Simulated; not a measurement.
# Geometry relaxation of Ta$_{3}$C$_{2}$N (part 1 of 3)

- system: Ta$_{3}$C$_{2}$N (Pmmn, 12 atoms in the cell)
- method: DFT PBE, scalar-relativistic, plane waves, PAW, no spin polarisation

The structure derives from an entry of the Crystallography Open Database. It belongs to a series of runs on one base structure; here: superlattice of 4 and 2 planes along [1 1 0]. Figures and captions count atoms from 1; the log counts them from 0 in places.

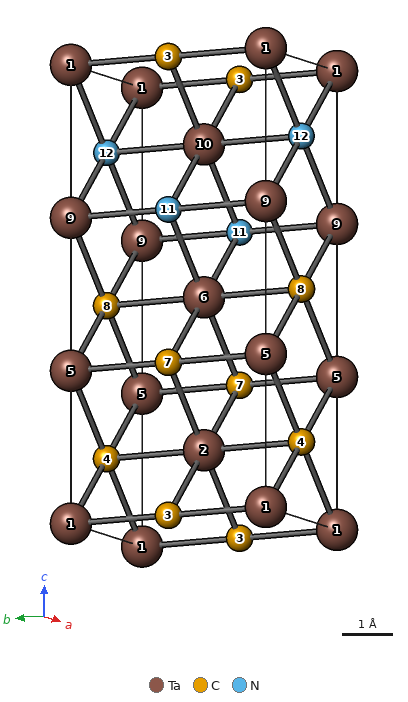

The input geometry (ball-and-stick view of the cell of the calculation, seen at an oblique angle; atoms are numbered from 1 in the order of the input). Near neighbours in the crystal (not all of them lie inside the picture): Ta has 4 C at 2.23 Å and 2 N at 2.23 Å; Ta has 6 C at 2.23 Å; C has 6 Ta at 2.23 Å; Ta has 2 C at 2.23 Å and 4 N at 2.23 Å; N has 6 Ta at 2.23 Å.

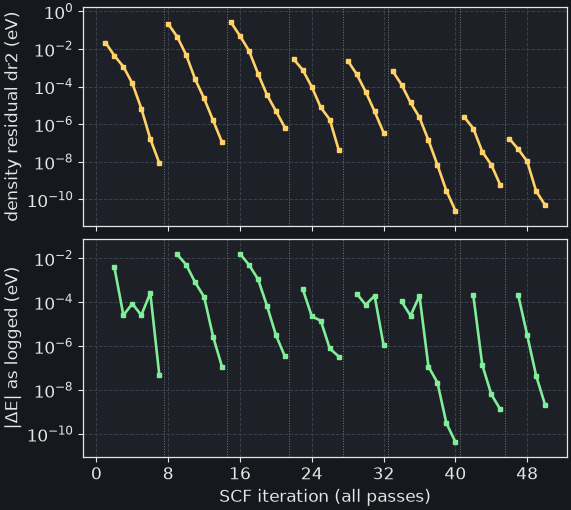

Convergence of the self-consistent field: density residual dr2 and size of the energy change against the SCF iteration. The dotted lines part the SCF passes of the relaxation: geometry steps, rejected trials and re-solves on a re-selected basis. The 8 passes take 5 to 8 iterations each, 50 in all.

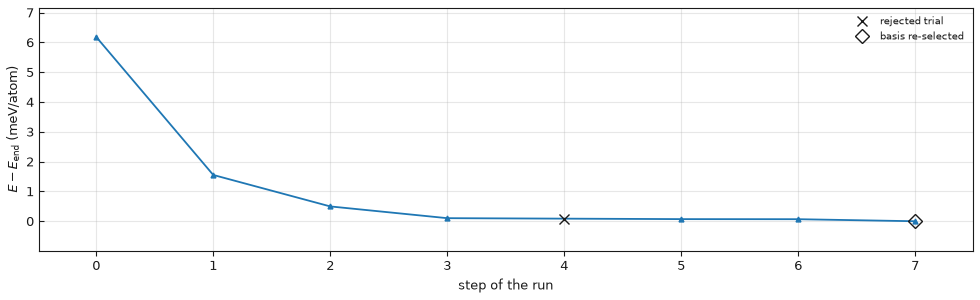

Progress of the relaxation, step by step (the first geometry is step 0 here and step 1 in the log).

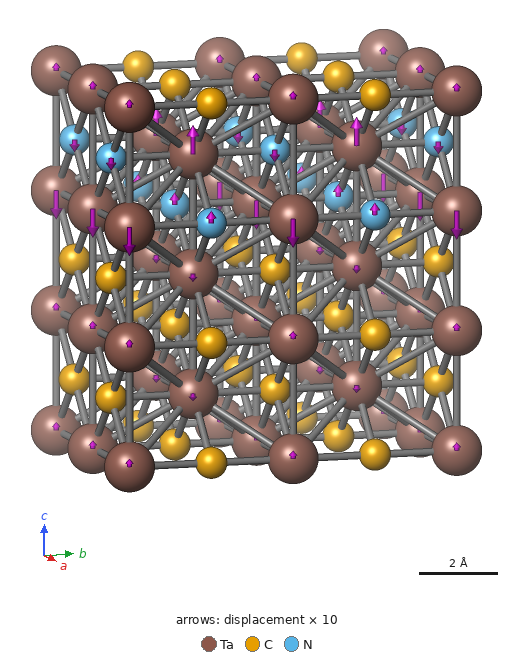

The starting structure with the displacements (without the part carried along by the change of the cell) as pink arrows, magnified 10 times (ball-and-stick view of the cell of the calculation, repeated 2 × 2 × 1, seen slightly off an axis). The energy falls by 6.1 meV per atom in 6 geometry steps. Largest force component: 0.73 eV/Å at the start, 0.00041 eV/Å at the end. The pressure goes from 0.18 to 0.01 GPa. The line search rejected the trial step at point 4 (counted from 0) and went back. The largest moves relative to the cell, 0.077 Å, are those of Ta9 and Ta10. By element the largest moves are Ta 0.077 Å, N 0.033 Å, C 0.001 Å. The drawn cell changes as follows: a 3.151 → 3.148 Å (−0.1 %), b 4.456 → 4.457 Å (0.0 %), c 9.452 → 9.485 Å (+0.3 %); the volume changes by +0.3 %. Among the contacts that change: Ta1–Ta9 3.151 → 3.260 Å, Ta2–Ta10 3.151 → 3.064 Å, Ta9–Ta10 3.151 → 3.233 Å, C3–Ta10 2.228 → 2.177 Å. Among the angles that change: Ta10–N12–Ta10 180.0° → 174.4°, Ta10–C3–Ta10 90.0° → 92.6°, Ta1–N12–Ta1 90.0° → 87.8°. The space group stays Pmmn (No. 59). A last SCF at the same geometry on a re-selected plane-wave basis shifts the energy by −0.1 meV per atom. (Atoms are counted from 1 in the order of the input.)

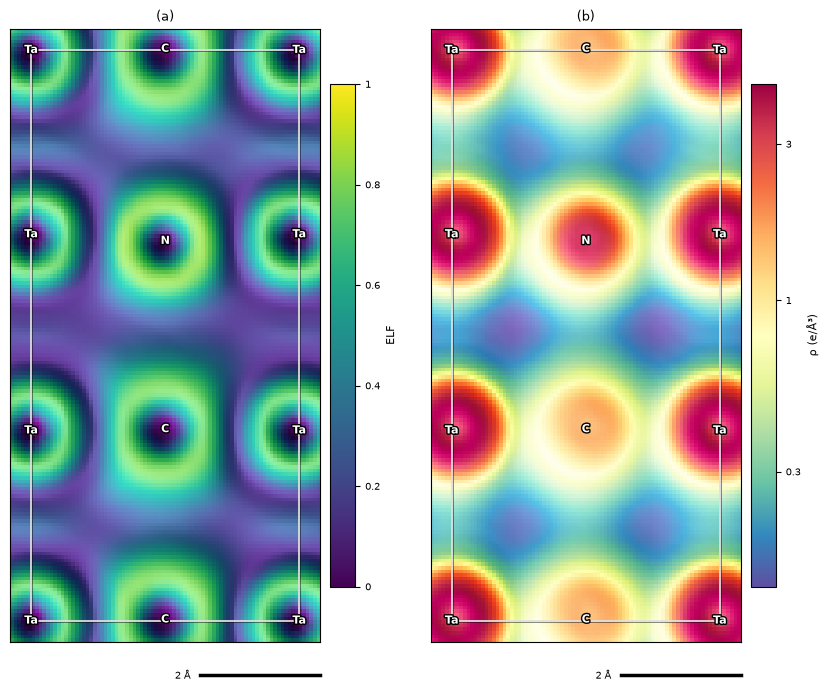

(a) electron localisation function; (b) valence pseudo-density on the (100) plane of the conventional cell. Ta–N (2.23 Å): ρ at the midpoint is about 0.51 e/Å³; the ELF is about 0.15 at the midpoint (no shared pair; the contact is polar). Ta–Ta (3.06 Å): the density is about 0.27 e/Å³ at the midpoint; the ELF is about 0.30 at the midpoint (no shared electron pair). Ta–C (2.23 Å): ρ at the midpoint is about 0.56 e/Å³; the ELF is about 0.25 at the midpoint (no shared pair; the contact is polar). Ta–Ta (3.16 Å): ρ at the midpoint is about 0.25 e/Å³; the ELF is about 0.30 at the midpoint (no localised pair between them). Ta–Ta (3.26 Å): ρ at the midpoint is about 0.19 e/Å³; the ELF is about 0.20 at the midpoint; no shared electron pair. Away from the nuclei the density in this plane falls to 0.13 e/Å³ at its lowest. The strong features right at Ta lie inside the PAW spheres (semicore, d or f shells) and say nothing about bonding. The plotted fields are those of the smooth pseudo-waves, so they aren't physical inside the PAW spheres.

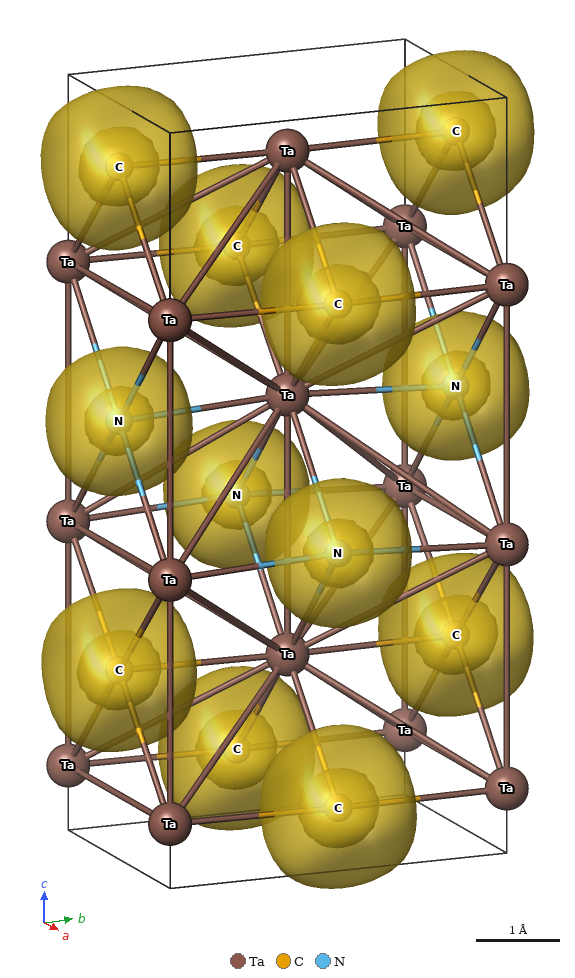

Isosurface of the electron localisation function at 0.65 (yellow), seen slightly off an axis. Core shells and regions of very low density are left out. Sticks mark near contacts. The outline is the cell set on symmetry axes. Values along some short contacts: Ta–C (2.18 Å): the ELF is about 0.25 at the midpoint (no shared pair; the contact is polar). Ta–N (2.23 Å): the ELF is about 0.15 at the midpoint (a polar contact without a shared pair, in a metal).

The input and output of the run follow.

Input file:
```yaml
crystal:
  lattice:
    - [3.1507862077, 0.0, 0.0]
    - [0.0, 4.455884587, 0.0]
    - [0.0, 0.0, 9.452358623]
  atoms:
    - { symbol: Ta, position: [0.0, 0.0, 0.0] }
    - { symbol: Ta, position: [0.5, 0.5, 0.1666666667] }
    - { symbol: C, position: [0.0, 0.5, 0.0] }
    - { symbol: C, position: [0.5, 0.0, 0.1666666667] }
    - { symbol: Ta, position: [0.0, 0.0, 0.3333333333] }
    - { symbol: Ta, position: [0.5, 0.5, 0.5] }
    - { symbol: C, position: [0.0, 0.5, 0.3333333333] }
    - { symbol: C, position: [0.5, 0.0, 0.5] }
    - { symbol: Ta, position: [0.0, 0.0, 0.6666666667] }
    - { symbol: Ta, position: [0.5, 0.5, 0.8333333333] }
    - { symbol: "N", position: [0.0, 0.5, 0.6666666667] }
    - { symbol: "N", position: [0.5, 0.0, 0.8333333333] }
basis:
  ecutwfc: 420
kpoints:
  mp_grid: { grid: [12, 8, 4] }
hamiltonian:
  xc: pbe
scf:
  occupations: { method: gaussian, width: 0.1 }
output:
  forces: true
  stress: true
  eigenvalues: true
  populations: true
  write_density: true
  write_potential: true
  elf: true
  volumetric_format: npy
relax:
  adjacent_minimum: "off"
  f_tol: 0.01
  max_steps: 45
  cell: { stress_tol: 0.05 }
```

Run as:
```bash
dft run input.yaml --threads 2 --pin off --max-ram 5120MiB --backend cpu --events-out ev --progress --plain --runs-dir out
```

Log:
```
Engine: dft, x86_64-unknown-linux-gnu
Pseudopotentials: kind: paw
Pseudopotential: Ta, paw, valence charge 13, recommended cutoff 420 eV (normal), Ta.paw
Pseudopotential: C, paw, valence charge 4, recommended cutoff 420 eV (normal), C.paw
Pseudopotential: N, paw, valence charge 5, recommended cutoff 420 eV (normal), N.paw
Functional definition: PBE
  parameter kappa = 0.804
  parameter beta = 0.06672455060314922
  exchange = pbe_x(kappa = kappa, mu = beta*pi^2/3)
  correlation = pbe_c(beta = beta)
Crystal: 12 atoms, lattice volume = 132.707 Å³
Basis set: ecut = 420 eV, 2599 PW (Γ), exchange–correlation on 48×60×128 points (8 copies of the dense FFT grid, shifted against one another)
Bands: 64, of which v1, the nominal top of the filled ones, is band 52 counted from 1 (51 counted from 0)
Symmetry: 8 space group operations
Space group: Pmmn (ITA 59), of the structure as read, at distance tolerance 5.1e-5 Å
k-points: 105 of 384
Non-local potential: Ta, projectors of the file, l = 0: 3, l = 1: 2, l = 2: 2, l = 3: 1
Non-local potential: C, projectors of the file, l = 0: 2, l = 1: 2, l = 2: 1
Non-local potential: N, projectors of the file, l = 0: 2, l = 1: 2, l = 2: 1
PAW form: soft (Blöchl's): semilocal exchange-correlation on the pseudo side does not see the compensation charge
PAW one-centre angular grid: Ta, 590 points (default); XC on 64 Gauss nodes
PAW one-centre angular grid: C, 110 points (default); XC on 64 Gauss nodes
PAW one-centre angular grid: N, 110 points (default); XC on 64 Gauss nodes
Initial density: superposition of atomic densities (neutral atoms: chi_scale 0, normalization atom), corrected by the library's trained network
Initial wavefunctions: pseudopotential atomic-orbital guess
Functional: x = pbe(κ = 0.804, μ = 0.2195149727645171), c = pbe(β = 0.06672455060314922)
SCF iter   1: F=—  HF=-61373.530839 eV  |F-HF|=—  |Δ(HF+E_count)|=         —  Δρ=3.27e-3  dr2=2.20e-2  ethr=1.77e-3  ⟨swp⟩=5.2  Hψ=25434  notcnv=0  defer=5
preconditioner: auto → Kerker (q_TF=auto, 2.620 Å⁻¹)  [metal: Δε(μ)=0.008 eV  Ē_g=8.638 eV  σ=0.100 eV  W_gap=0.05  n_scr=42 (ndim 8)  ℏωp=24.1 eV  f_vac=0.000  D(μ)=4.85/eV (n_scr^D=42)]
SCF iter   2: F=—  HF=-61373.527007 eV  |F-HF|=—  |Δ(HF+E_count)|=   3.83e-3  Δρ=1.44e-3  dr2=4.40e-3  ethr=2.12e-5  ⟨swp⟩=2.0  Hψ=9592  notcnv=0  defer=7
SCF iter   3: F=—  HF=-61373.526981 eV  |F-HF|=—  |Δ(HF+E_count)|=   2.55e-5  Δρ=5.92e-4  dr2=1.15e-3  ethr=4.23e-6  ⟨swp⟩=2.0  Hψ=7439  notcnv=0  defer=7
SCF iter   4: F=—  HF=-61373.526896 eV  |F-HF|=—  |Δ(HF+E_count)|=   8.54e-5  Δρ=2.03e-4  dr2=1.49e-4  ethr=1.11e-6  ⟨swp⟩=2.1  Hψ=8190  notcnv=0  defer=7
SCF iter   5: F=—  HF=-61373.526870 eV  |F-HF|=—  |Δ(HF+E_count)|=   2.56e-5  Δρ=6.81e-5  dr2=6.82e-6  ethr=1.44e-7  ⟨swp⟩=2.0  Hψ=9018  notcnv=0  defer=7
SCF iter   6: F=—  HF=-61373.527132 eV  |F-HF|=—  |Δ(HF+E_count)|=   2.62e-4  Δρ=1.28e-5  dr2=1.66e-7  ethr=6.56e-9  ⟨swp⟩=2.0  Hψ=10976  notcnv=0  defer=7
SCF iter   7: F=-61373.527132 eV  HF=-61373.527132 eV  |F-HF|=3.01e-9  |Δ(HF+E_count)|=   5.02e-8  Δρ=2.72e-6  dr2=8.80e-9  ethr=9.62e-11  ⟨swp⟩=13.3  Hψ=45422  notcnv=0
SCF 1 converged in 7 iterations: F = -61373.527132 eV  dr2 = 8.80e-9
  greatest PAW one-centre occupation: 0.999 electrons in one spin orbital (limit 2), on the Ta atom at site 4 (counted from 0), in its partial waves of l = 0
relax step   1: F+E_penalty+E_count = -61373.52713234 eV  Δ(F+E_penalty+E_count) = +0.000e0 eV  max|allowed force component| = 7.271e-1 eV/Å  Δτ_max = 0.0000 Å  P = +0.179 GPa  Ω = 132.707 Å³  (7 SCF iters, dr2 threshold 1.00e-7 eV, accepted)
Crystal: 12 atoms, lattice volume = 132.822 Å³
Basis set: ecut = 420 eV, 2603 PW (Γ), exchange–correlation on 48×60×128 points (8 copies of the dense FFT grid, shifted against one another)
Initial density: handed on by an earlier stage of this run
Initial wavefunctions: those handed on with the density
iter 1 solved again at ethr=2.17e-4 eV; its pass at ethr=3.10e-3 eV (dr2=2.25e-1 eV) is discarded
SCF iter   1: F=—  HF=-61373.603241 eV  |F-HF|=—  |Δ(HF+E_count)|=         —  Δρ=5.43e-3  dr2=2.14e-1  ethr=2.17e-4  ⟨swp⟩=1.1  Hψ=27199  notcnv=0
preconditioner: auto → Kerker (q_TF=auto, 2.619 Å⁻¹)  [metal: Δε(μ)=0.012 eV  Ē_g=8.622 eV  σ=0.100 eV  W_gap=0.07  n_scr=42 (ndim 8)  ℏωp=24.1 eV  f_vac=0.000  D(μ)=5.13/eV (n_scr^D=42)]
SCF iter   2: F=—  HF=-61373.588374 eV  |F-HF|=—  |Δ(HF+E_count)|=   1.49e-2  Δρ=2.42e-3  dr2=4.45e-2  ethr=2.05e-4  ⟨swp⟩=1.0  Hψ=6726  notcnv=0
SCF iter   3: F=—  HF=-61373.583300 eV  |F-HF|=—  |Δ(HF+E_count)|=   5.07e-3  Δρ=7.91e-4  dr2=4.83e-3  ethr=4.27e-5  ⟨swp⟩=1.4  Hψ=6827  notcnv=0
SCF iter   4: F=—  HF=-61373.582504 eV  |F-HF|=—  |Δ(HF+E_count)|=   7.96e-4  Δρ=4.17e-4  dr2=2.46e-4  ethr=4.64e-6  ⟨swp⟩=2.0  Hψ=8860  notcnv=0
SCF iter   5: F=—  HF=-61373.582678 eV  |F-HF|=—  |Δ(HF+E_count)|=   1.74e-4  Δρ=1.38e-4  dr2=2.34e-5  ethr=2.36e-7  ⟨swp⟩=2.0  Hψ=9611  notcnv=0
SCF iter   6: F=—  HF=-61373.582675 eV  |F-HF|=—  |Δ(HF+E_count)|=   2.69e-6  Δρ=2.73e-5  dr2=1.60e-6  ethr=2.25e-8  ⟨swp⟩=2.0  Hψ=9490  notcnv=0
SCF iter   7: F=-61373.582675 eV  HF=-61373.582675 eV  |F-HF|=6.50e-8  |Δ(HF+E_count)|=   1.12e-7  Δρ=8.05e-6  dr2=1.08e-7  ethr=1.15e-9  ⟨swp⟩=12.6  Hψ=49049  notcnv=0
the search or the solves at the SCF's close seem to have found levels that the self-consistency loop had missed (the run counts 1). By its estimate they hold under 1e-12 electrons; where the run keeps them, the occupations were computed again with them
SCF 2 converged in 7 iterations: F = -61373.582675 eV  dr2 = 1.08e-7
relax step   2: F+E_penalty+E_count = -61373.58267511 eV  Δ(F+E_penalty+E_count) = -5.554e-2 eV  max|allowed force component| = 2.951e-1 eV/Å  Δτ_max = 0.0351 Å  P = +0.182 GPa  Ω = 132.822 Å³  energy of the carried Pulay correction = -2.628e-4 eV  (7 SCF iters, dr2 threshold 1.20e-6 eV, accepted)
```

Time and hardware: the PBE cell relaxation behind this (12 atoms in its input) took 3.1 min of wall time on 2 threads of AMD EPYC 7R43 (Zen 3), with a peak memory of 0.94 GiB. The host was shared, and the program was a development build.
